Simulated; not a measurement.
# Rh: 9 runs along one coordinate

System: Rh (2 atoms in the cell).
Method: DFT LDA, scalar-relativistic, plane waves, PAW, no spin polarisation.

The 9 runs differ only in the geometry, by a strain of the cell at fixed fractional positions. Against run 5, the strain is εxx = η. The structure derives from a Materials Project entry.

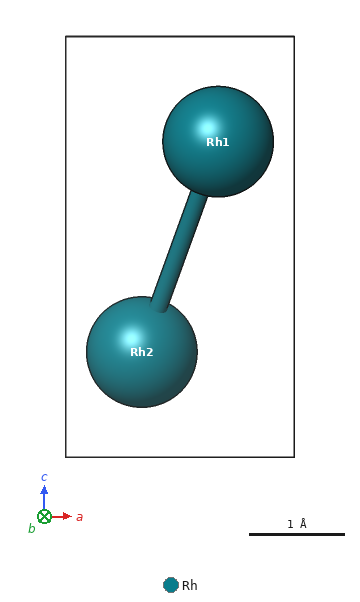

Figure 1. The structure of run 5 (ball-and-stick view of the cell of the calculation, along the b axis; atoms are numbered from 1 in the order of the input).

### Input of run 5
```yaml
crystal:
  lattice:
    - [2.7992535183, 0.0, 0.0]
    - [-1.3996267591, 2.3650972278, 0.0]
    - [0.0, 0.0, 4.428489]
  atoms:
    - { symbol: Rh, position: [0.6666666667, 0.3333333333, 0.75] }
    - { symbol: Rh, position: [0.3333333333, 0.6666666667, 0.25] }
basis:
  ecutwfc: 420
kpoints:
  mp_grid: { grid: [18, 18, 12] }
hamiltonian:
  xc: lda
scf:
  occupations: { method: methfessel_paxton, width: 0.02 }
output:
  forces: true
  stress: true
  eigenvalues: true
```

Command:
```bash
dft run input.yaml --threads 1 --pin off --max-ram 2560MiB --backend cpu --events-out ev --progress --plain --runs-dir out
```

Run 7 differs from it as follows:
```diff
-    - [2.7992535183, 0.0, 0.0]
-    - [-1.3996267591, 2.3650972278, 0.0]
+    - [2.9358024704, 0.0, 0.0]
+    - [-1.4679012352, 2.3650972278, 0.0]
```

### Results, with one run withheld

```csv
run,strain parameter η (%),"free energy per atom, from the lowest run given (meV)",pressure (GPa)
1,−12.1951,113.60,14.58
2,−9.7561,33.43,2.98
3,−7.3171,0.00,−6.29
4,−4.8780,3.00,−13.70
5,0.0000,85.19,−24.27
6,2.4390,152.32,−27.96
7,4.8780,?,?
8,6.0976,272.45,−32.06
9,7.3171,315.61,−33.14
```

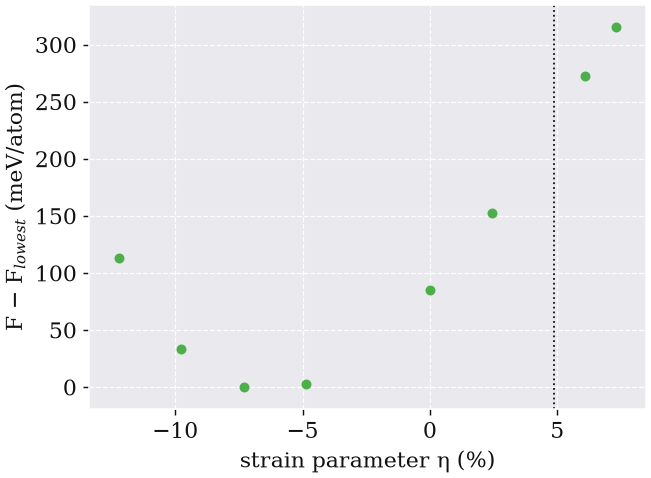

Figure 2. Free energy per atom of the runs given; the dotted line marks run 7.

Estimate the energy of run 7 from the others.

A cubic polynomial in the coordinate, fitted to the 8 runs given, misses them by at most 1.95 meV per atom. With x = η + 2.2866, it reads F = 34.176 + 18.033 x + 1.8787 x² − 0.074593 x³ (meV per atom). At run 7 it gives 232.38 meV per atom, and the run itself gives 230.49. The fit has its minimum at η = −6.1821 %.

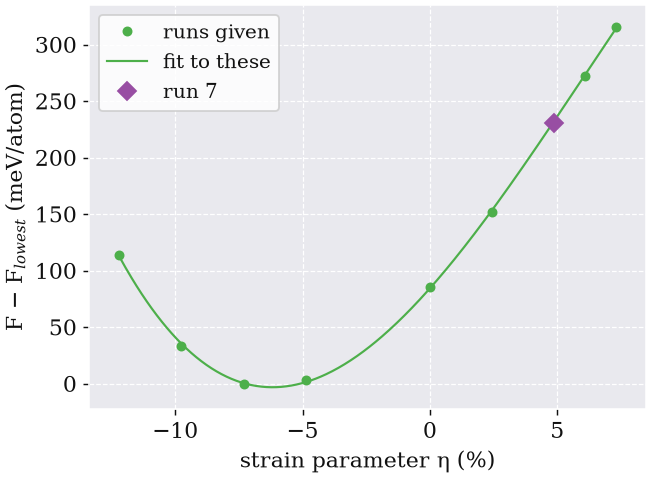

Figure 3. The fit and the withheld run.

### Output, shortened to warnings, some set-up lines, iterations and results (run 7)
```
Basis set: ecut = 420 eV, 605 PW (Γ)
Symmetry: 8 space group operations
k-points: 637 of 3888
Initial density: superposition of atomic densities (neutral atoms: chi_scale 0, normalization atom), corrected by the library's trained network
[...]
SCF iter   1: F=—  HF=-12556.693481 eV  |F-HF|=—  |Δ(HF+E_count)|=         —  Δρ=1.39e-2  dr2=3.77e-2  ethr=1.77e-3  ⟨swp⟩=5.0  Hψ=53835  notcnv=0
SCF iter   2: F=—  HF=-12556.687795 eV  |F-HF|=—  |Δ(HF+E_count)|=   5.69e-3  S|Δr|=    0.00e0  Δρ=7.38e-3  dr2=1.04e-2  ethr=1.11e-4  ⟨swp⟩=2.0  Hψ=20750  notcnv=0  defer=189
SCF iter   3: F=—  HF=-12556.684473 eV  |F-HF|=—  |Δ(HF+E_count)|=   3.32e-3  S|Δr|=    0.00e0  Δρ=3.20e-4  dr2=1.33e-5  ethr=3.05e-5  ⟨swp⟩=2.0  Hψ=20930  notcnv=0  defer=198
SCF iter   4: F=—  HF=-12556.684490 eV  |F-HF|=—  |Δ(HF+E_count)|=   1.70e-5  S|Δr|=    0.00e0  Δρ=1.31e-4  dr2=1.93e-6  ethr=3.93e-8  ⟨swp⟩=2.1  Hψ=23628  notcnv=0  defer=198
SCF iter   5: F=-12556.684490 eV  HF=-12556.684490 eV  |F-HF|=2.02e-8  |Δ(HF+E_count)|=   1.66e-7  S|Δr|=    0.00e0  Δρ=2.33e-5  dr2=7.12e-8  ethr=2.94e-10  ⟨swp⟩=4.1  …
SCF 1 converged in 5 iterations: F = -12556.684490 eV  dr2 = 7.12e-8
SCF converged after 5 iterations
Stability not checked: this state was not tested for a lower state beside it, because cold or Methfessel-Paxton smearing, or corrected tetrahedra, fill the levels in a way that the test cannot read (fill_not_monotonic; see scf.lower_state_search)
Free energy (F): -12556.684490 eV
Harris-Foulkes:  -12556.684490 eV  (|F-HF|=2.02e-8)
Internal energy: -12556.684520 eV  (E = F + TS)
E sigma→0 (E₀):  -12556.684497 eV
Entropy (-TS):   0.000030 eV (0.015 meV/atom)
Fermi energy:    19.118672 eV
--- Per-component energies (eV) ---
  E_band       = -269.843662
  E_kinetic    = 1139.990136
  E_local      = -3414.706511  (includes V_loc(G=0)·N_el)
  E_nonlocal   = 721.174561
  E_hartree    = 1191.973562
  E_xc         = -438.071117
  E_vxc        = -552.168162  (∫ρ·V_xc dr)
  E_paw        = -6927.589595  (= ΣΔE_a)
  E_vpaw       = -548.068754  (= ΣTr[D̂ρ^β])
  E_aug_tail   = 0.001533  (compensation charges beyond the density's cutoff)
  E_ewald      = -4830.702054
  E_core_change = 1.244964  (= ΣΔE_core)
  E_smearing   = 0.000030  (= −TS)
  E_closure    = -0.000000  (closes the sum)
  Σ components = -12556.684490   (vs F -12556.684490, Δ=0.00e0)
--- Forces (eV/Å), atoms counted from 1 ---
  atom   1  Rh    -0.00000000     0.11233821     0.00000000
  atom   2  Rh     0.00000000    -0.11233821    -0.00000000
  max |Σ_I F_I| component: 1.39e-17 eV/Å
--- Stress (GPa, compression-positive) ---
      -36.922074       0.000000      -0.000000
        0.000000     -26.608765      -0.000000
       -0.000000      -0.000000     -29.023120
  P = ⅓ Tr σ = -30.8513 GPa (-308.513 kbar)
```

Timing: 9 timed runs behind this (LDA single point; inputs of 2 atoms) needed 28 to 51 s of wall time each (median 35 s), on one thread of AMD EPYC (Zen 3). The hosts were shared, and the program was a development build.
